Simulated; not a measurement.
System: LiNbO₂, space group P6_3/mmc (No. 194).

Starting cell:
```cif
data_structure
_symmetry_space_group_name_H-M 'P 1'
_symmetry_Int_Tables_number 1
_cell_length_a 2.9210
_cell_length_b 2.9210
_cell_length_c 10.4590
_cell_angle_alpha 90.000
_cell_angle_beta 90.000
_cell_angle_gamma 120.000
_cell_volume 77.28
loop_
_atom_site_label
_atom_site_type_symbol
_atom_site_fract_x
_atom_site_fract_y
_atom_site_fract_z
_atom_site_occupancy
Nb1 Nb 0.66667 0.33333 0.25000 1
Nb2 Nb 0.33333 0.66667 0.75000 1
O1 O 0.66667 0.33333 0.87150 1
O2 O 0.33333 0.66667 0.37150 1
O3 O 0.66667 0.33333 0.62850 1
O4 O 0.33333 0.66667 0.12850 1
Li1 Li 0.00000 0.00000 0.50000 1
Li2 Li 0.00000 0.00000 0.00000 1
```

Method: plane-wave DFT, no spin polarisation; energies at scaled volumes of the given cell, shape and fractions fixed, counted from the fit's minimum, third-order Birch-Murnaghan fit. Level: r2SCAN.

```tsv
setting	value
k mesh	10×10×3
occupations	Fermi–Dirac
smearing width	0.05 eV
potentials	built-in PAW
wave cutoff	500 eV
density cutoff	2000 eV
```

Describe the result: the energy and pressure against volume. The volume takes the values 9.08, 9.27, 9.47, 9.66, 9.85, 10.05, 10.24 Å³/atom.

A third-order Birch–Murnaghan fit gives V0 = 9.78 Å³/atom, B0 = 226 GPa and B′ = 4.3. The energy is 40.66 meV/atom at volume 9.08 Å³/atom and 13.92 meV/atom at 10.24 Å³/atom; the lowest computed point is at volume 9.85 Å³/atom (0.35 meV/atom), in a single well. The pressure falls from 19.81 GPa at volume 9.08 Å³/atom to −9.37 GPa at 10.24 Å³/atom, and changes sign near 9.79 Å³/atom.

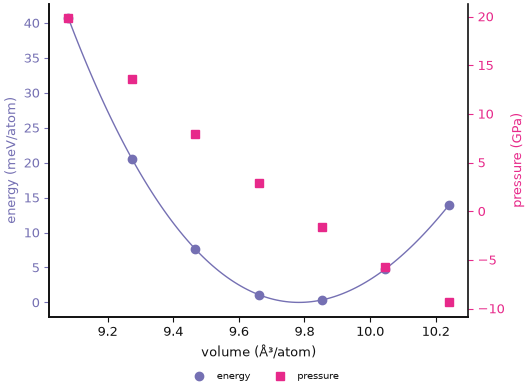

Limits of the calculation: the atomic fractions, and in a volume scan the shape, are frozen while scaling, which makes layered, chain and framework solids too stiff.

Time and hardware: the r2SCAN equation of state behind this (8 atoms in its input) needed 22 s of wall time on 4 threads of Intel Xeon Platinum 8259CL (Skylake/Cascade Lake). The host was shared with other jobs. The program was a development build.
